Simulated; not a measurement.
**Geometry relaxation of InP (part 3 of 3)**

InP (slab, 12 atoms in the cell); DFT PBE, scalar-relativistic, plane waves, PAW, no spin polarisation; cutoff 420 eV, 8×6×1 k-mesh, Gaussian smearing of 0.05 eV. The structure derives from an entry of the Crystallography Open Database. It belongs to a series of runs on one base structure; here: (1 1 0) slab, atoms relaxed.

**Output, continued**
```
  k-point 1: bands = ["-13.7816", "-13.7810", "-13.6980", "-13.6893", "-13.6396", "-13.6276", "-13.6215", "-13.6210", "-13.6171", "-13.5781", "-13.5626", "-13.5621", "-13.5466", "-13.5282", "-13.5179", "-13.5062", "-13.4910", "-13.4814", "-13.4566", "-13.4524", "-13.4496", "-13.4408", "-13.4300", "-13.4138", "-13.4114", "-13.4035", "-13.3806", "-13.3764", "-13.3684", "-13.3663", "-10.3625", "-9.9400", "-9.2736", "-8.7751", "-8.6439", "-8.6002", "-4.6384", "-4.5989", "-4.0810", "-3.3302", "-2.5407", "-2.0397", "-1.7568", "-1.5305", "-1.3787", "-1.0764", "-0.8598", "-0.6642", "-0.5654", "-0.0587", "0.0948", "0.2160", "0.2833", "0.3227", "1.9777", "2.1903", "2.4732", "2.5717", "2.8702", "2.9383", "3.3155", "3.7950", "4.3465", "4.4894", "5.0237", "5.0445"]
  k-point 2: bands = ["-13.7887", "-13.7881", "-13.6902", "-13.6864", "-13.6305", "-13.6191", "-13.6186", "-13.6181", "-13.6096", "-13.5872", "-13.5630", "-13.5625", "-13.5454", "-13.5412", "-13.5095", "-13.5077", "-13.4955", "-13.4884", "-13.4643", "-13.4602", "-13.4553", "-13.4485", "-13.4233", "-13.4121", "-13.4078", "-13.4013", "-13.3786", "-13.3756", "-13.3665", "-13.3659", "-10.0879", "-9.7069", "-9.1688", "-9.1422", "-8.9129", "-8.8380", "-4.6104", "-4.4354", "-4.0303", "-3.5243", "-2.7915", "-2.1135", "-1.4043", "-1.1335", "-1.0960", "-0.8414", "-0.5937", "-0.4510", "-0.4273", "-0.1640", "-0.1305", "-0.0976", "0.0291", "0.0625", "2.1150", "2.2432", "2.4760", "2.6064", "2.7960", "2.8743", "3.5242", "3.7558", "4.1956", "4.2774", "5.0609", "5.1149"]
  k-point 19: bands = ["-13.7503", "-13.7498", "-13.6988", "-13.6983", "-13.6530", "-13.6525", "-13.6370", "-13.6370", "-13.6180", "-13.6176", "-13.6052", "-13.6047", "-13.5034", "-13.5031", "-13.4899", "-13.4896", "-13.4804", "-13.4803", "-13.4550", "-13.4547", "-13.4403", "-13.4399", "-13.4142", "-13.4140", "-13.3994", "-13.3993", "-13.3866", "-13.3862", "-13.3652", "-13.3648", "-8.9395", "-8.9393", "-8.6421", "-8.6419", "-8.2092", "-8.2087", "-4.9944", "-4.9941", "-4.6635", "-4.6631", "-4.5942", "-4.5940", "-2.1478", "-2.1477", "-1.8639", "-1.8637", "-1.4130", "-1.4129", "-0.9776", "-0.9776", "-0.4737", "-0.4732", "-0.1359", "-0.1356", "2.0628", "2.0631", "3.2500", "3.2500", "3.6826", "3.6831", "4.2917", "4.2918", "4.8100", "4.8100", "5.2262", "5.2267"]
--- Relaxed structure (5 steps of the walk, 5 accepted, 0 SCFs on fresh bases) ---
  F+E_penalty+E_count = -38122.21353051 eV   max|allowed force component| = 1.943e-2 eV/Å
  atoms:
    - { symbol: In, position: [0.5, 0.44701053578571526, 0.3112716283585153] }
    - { symbol: P, position: [0.0, 0.23798255256878711, 0.28460874783628093] }
    - { symbol: In, position: [0.0, 0.01708634771136361, 0.37208086085483216] }
    - { symbol: P, position: [0.5, 0.7676898206864328, 0.3774461645339066] }
    - { symbol: In, position: [0.5, 0.5161171527394044, 0.4608160715320444] }
    - { symbol: P, position: [0.0, 0.26418525794312814, 0.4568471214761236] }
    - { symbol: In, position: [0.0, 0.016104757996626074, 0.5391809514198875] }
    - { symbol: P, position: [0.5, 0.7641781225582607, 0.5431557289378415] }
    - { symbol: In, position: [0.5, 0.51706913316953, 0.627915257376489] }
    - { symbol: P, position: [0.0, 0.2676621315151787, 0.6225590954113933] }
    - { symbol: In, position: [0.0, -0.053028814893326774, 0.6887273633190231] }
    - { symbol: P, position: [0.5, 0.7379430022188991, 0.7153910089436627] }
```

**Trajectory as extended XYZ (Å, eV, eV/Å), 5 frames, from step=1 to step=5**
```
12
Lattice="4.2144 0.0000 0.0000 0.0000 5.9601 0.0000 0.0000 0.0000 25.5360" Properties=species:S:1:pos:R:3:forces:R:3 step=1 energy=-38121.04597
In    2.1072    2.9800    7.5000    0.0000  -1.0278   1.0859
P     0.0000    1.4900    7.5000    0.0000   0.3092  -1.0368
In    0.0000    0.0000    9.6072    0.0000   0.2628   0.0653
P     2.1072    4.4701    9.6072    0.0000   0.5200  -0.3475
In    2.1072    2.9800   11.7144    0.0000  -0.1451   0.1112
P     0.0000    1.4900   11.7144    0.0000   0.0807   0.1660
In    0.0000    0.0000   13.8216    0.0000  -0.1451  -0.1111
P     2.1072    4.4701   13.8216    0.0000   0.0807  -0.1660
In    2.1072    2.9800   15.9288    0.0000   0.2628  -0.0653
P     0.0000    1.4900   15.9288    0.0000   0.5200   0.3474
In    0.0000    0.0000   18.0360    0.0000  -1.0278  -1.0859
P     2.1072    4.4701   18.0360    0.0000   0.3092   1.0368
12
Lattice="4.2144 0.0000 0.0000 0.0000 5.9601 0.0000 0.0000 0.0000 25.5360" Properties=species:S:1:pos:R:3:forces:R:3 step=2 energy=-38121.79200
In    2.1072    2.8525    7.6473    0.0000  -0.4441   0.7590
P     0.0000    1.4710    7.3718    0.0000  -0.0755  -0.4745
In    0.0000    0.0633    9.5902    0.0000   0.2514  -0.1894
P     2.1072    4.5384    9.5911    0.0000   0.1009  -0.0658
In    2.1072    2.9818   11.7083    0.0000   0.0917  -0.0747
P     0.0000    1.5032   11.7350    0.0000   0.0746  -0.0127
In    0.0000    0.0017   13.8277    0.0000   0.0918   0.0716
P     2.1072    4.4832   13.8010    0.0000   0.0746   0.0164
In    2.1072    3.0434   15.9458    0.0000   0.2519   0.1871
P     0.0000    1.5583   15.9449    0.0000   0.1007   0.0691
In    0.0000   -0.1275   17.8887    0.0000  -0.4427  -0.7596
P     2.1072    4.4510   18.1642    0.0000  -0.0751   0.4752
12
Lattice="4.2144 0.0000 0.0000 0.0000 5.9601 0.0000 0.0000 0.0000 25.5360" Properties=species:S:1:pos:R:3:forces:R:3 step=3 energy=-38122.13423
In    2.1072    2.7427    7.8083    0.0000  -0.1710   0.3054
P     0.0000    1.4288    7.2877    0.0000  -0.0273  -0.1064
In    0.0000    0.1100    9.5485    0.0000   0.0769  -0.1604
P     2.1072    4.5738    9.5956    0.0000  -0.0220   0.0237
In    2.1072    3.0206   11.7047    0.0000   0.1309   0.0352
P     0.0000    1.5342   11.7172    0.0000   0.0145  -0.0233
In    0.0000    0.0405   13.8310    0.0000   0.1307  -0.0289
P     2.1072    4.5142   13.8191    0.0000   0.0146   0.0167
In    2.1072    3.0900   15.9872    0.0000   0.0760   0.1651
P     0.0000    1.5937   15.9408    0.0000  -0.0211  -0.0293
In    0.0000   -0.2371   17.7277    0.0000  -0.1737  -0.3036
P     2.1072    4.4090   18.2483    0.0000  -0.0277   0.1051
12
Lattice="4.2144 0.0000 0.0000 0.0000 5.9601 0.0000 0.0000 0.0000 25.5360" Properties=species:S:1:pos:R:3:forces:R:3 step=4 energy=-38122.21134
In    2.1072    2.6696    7.9225    0.0000   0.0317   0.0674
P     0.0000    1.4197    7.2598    0.0000  -0.0174  -0.0154
In    0.0000    0.1116    9.5001    0.0000  -0.0443  -0.0102
P     2.1072    4.5730    9.6277    0.0000   0.0016  -0.0002
In    2.1072    3.0666   11.7594    0.0000   0.0444   0.0020
P     0.0000    1.5691   11.6704    0.0000  -0.0162   0.0090
In    0.0000    0.0865   13.7769    0.0000   0.0443  -0.0044
P     2.1072    4.5491   13.8656    0.0000  -0.0161  -0.0072
In    2.1072    3.0917   16.0362    0.0000  -0.0437   0.0085
P     0.0000    1.5932   15.9080    0.0000   0.0019   0.0019
In    0.0000   -0.3100   17.6134    0.0000   0.0316  -0.0675
P     2.1072    4.4002   18.2762    0.0000  -0.0177   0.0161
12
Lattice="4.2144 0.0000 0.0000 0.0000 5.9601 0.0000 0.0000 0.0000 25.5360" Properties=species:S:1:pos:R:3:forces:R:3 step=5 energy=-38122.21353
In    2.1072    2.6642    7.9486    0.0000   0.0038   0.0092
P     0.0000    1.4184    7.2678    0.0000   0.0037   0.0054
In    0.0000    0.1018    9.5015    0.0000   0.0194  -0.0041
P     2.1072    4.5755    9.6385    0.0000  -0.0169  -0.0081
In    2.1072    3.0761   11.7674    0.0000  -0.0040   0.0101
P     0.0000    1.5746   11.6661    0.0000  -0.0060  -0.0024
In    0.0000    0.0960   13.7685    0.0000  -0.0037  -0.0088
P     2.1072    4.5546   13.8700    0.0000  -0.0060   0.0012
In    2.1072    3.0818   16.0345    0.0000   0.0188   0.0050
P     0.0000    1.5953   15.8977    0.0000  -0.0167   0.0069
In    0.0000   -0.3161   17.5874    0.0000   0.0036  -0.0087
P     2.1072    4.3982   18.2682    0.0000   0.0039  -0.0056
```

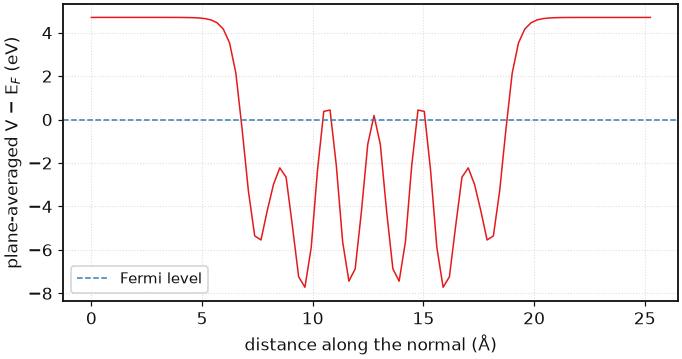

**Figure 1.** Plane average of the electrostatic potential energy of an electron across the cell, from the Fermi level. The vacuum level lies 4.70 eV above the Fermi level.

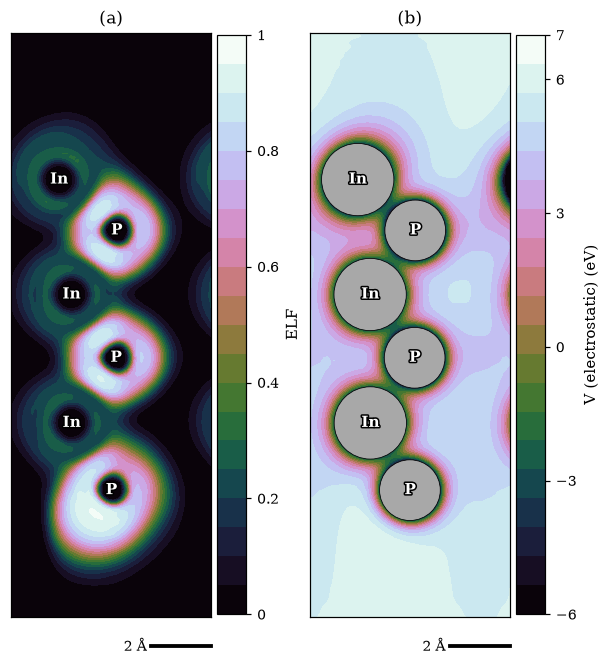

**Figure 2.** (a) ELF; (b) electrostatic potential (local pseudopotential plus Hartree) felt by an electron on the (100) plane of the calculation cell, a cut from vacuum to vacuum. Grey discs, where drawn, cover atomic cores. The section cuts through P and In sites. In–P (2.57 Å): the ELF is about 0.55 at the midpoint. In–P (2.59 Å): the ELF is about 0.55 at the midpoint. The plotted fields are those of the smooth pseudo-waves, so they aren't physical inside the PAW spheres.

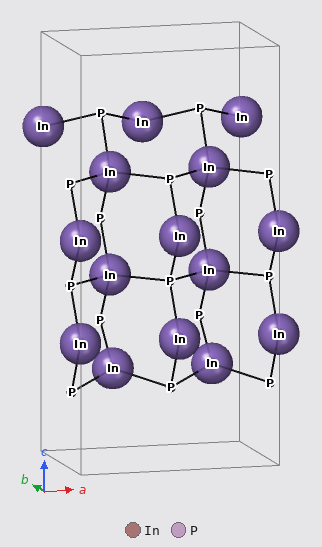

**Figure 3.** Isosurface of the valence charge density (pseudo) at 1 e/Å³ (purple), seen slightly off an axis. Sticks mark near contacts. At this value the density breaks into separate islands; it holds about 45 % of the electrons treated as valence (semicore included). It is pinched off along the In–P (2.54 Å) and In–P (2.58 Å) contacts. On the grid the lowest density along these lines, outside the cores, is 0.45 e/Å³ (In–P, 2.54 Å) and 0.42 e/Å³ (In–P, 2.58 Å).

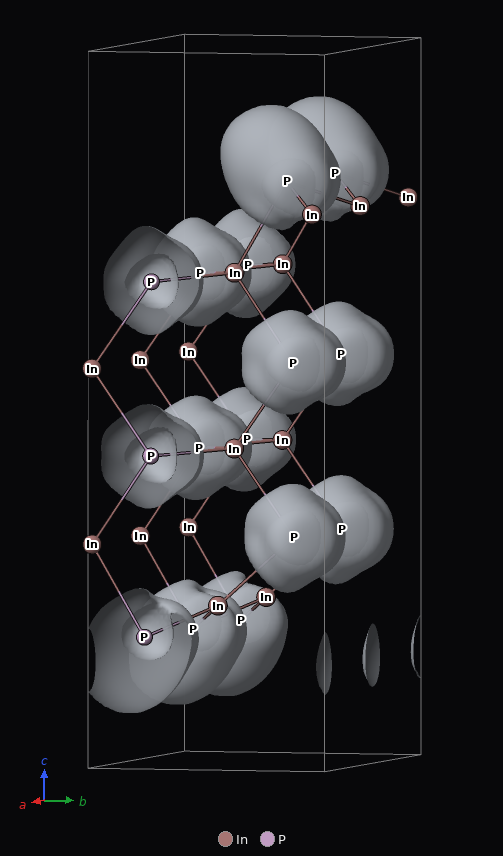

**Figure 4.** Isosurface of the electron localisation function at 0.7 (grey), seen at an oblique angle. Core shells and regions of very low density are left out. Sticks mark near contacts. Profiles from the grid: In–P (2.54 Å): the ELF is about 0.55 at the midpoint. In–P (2.58 Å): the ELF is about 0.55 at the midpoint.

The run was set up as follows.

**Input**
```yaml
crystal:
  lattice:
    - [4.2144047934, 0.0, 0.0]
    - [0.0, 5.9600684162, 0.0]
    - [0.0, 0.0, 25.5360119836]
  atoms:
    - { symbol: In, position: [0.5, 0.5, 0.2937028697] }
    - { symbol: P, position: [0.0, 0.25, 0.2937028697] }
    - { symbol: In, position: [0.0, 0.0, 0.3762217218] }
    - { symbol: P, position: [0.5, 0.75, 0.3762217218] }
    - { symbol: In, position: [0.5, 0.5, 0.4587405739] }
    - { symbol: P, position: [0.0, 0.25, 0.4587405739] }
    - { symbol: In, position: [0.0, 0.0, 0.5412594261] }
    - { symbol: P, position: [0.5, 0.75, 0.5412594261] }
    - { symbol: In, position: [0.5, 0.5, 0.6237782782] }
    - { symbol: P, position: [0.0, 0.25, 0.6237782782] }
    - { symbol: In, position: [0.0, 0.0, 0.7062971303] }
    - { symbol: P, position: [0.5, 0.75, 0.7062971303] }
basis:
  ecutwfc: 420
kpoints:
  mp_grid: { grid: [8, 6, 1] }
hamiltonian:
  xc: pbe
scf:
  occupations: { method: gaussian, width: 0.05 }
output:
  forces: true
  eigenvalues: true
  write_density: true
  write_potential: true
  elf: true
  volumetric_format: npy
relax:
  adjacent_minimum: "off"
  f_tol: 0.02
  max_steps: 60
efield:
  axis: 3
  dipole_correction: true
  ramp_width: 0.04
```

Launched with:
```bash
dft run input.yaml --threads 1 --pin off --max-ram 2560MiB --backend cpu --events-out ev --progress --plain --runs-dir out
```

**Key numbers**

```tsv
quantity	value
outcome	converged
electrons treated	108
free energy	−38122.2135 eV
vacuum level above the Fermi level, top face	4.70 eV
vacuum level above the Fermi level, bottom face	4.70 eV
Fermi energy	1.025 eV
gap on the k-point mesh	1.00 eV
final volume	641.42 Å³
vacuum level above the Fermi level (upper face)	4.70 eV
largest force (length of the vector) at the end	0.020 eV/Å
hardware	1 thread of Intel Xeon @ 2.70GHz, 189 GiB of memory available, shared host
wall time	8.7 min
peak memory	1 GiB
```

The program warns: the exchange-correlation potential is rough where the density is thin.
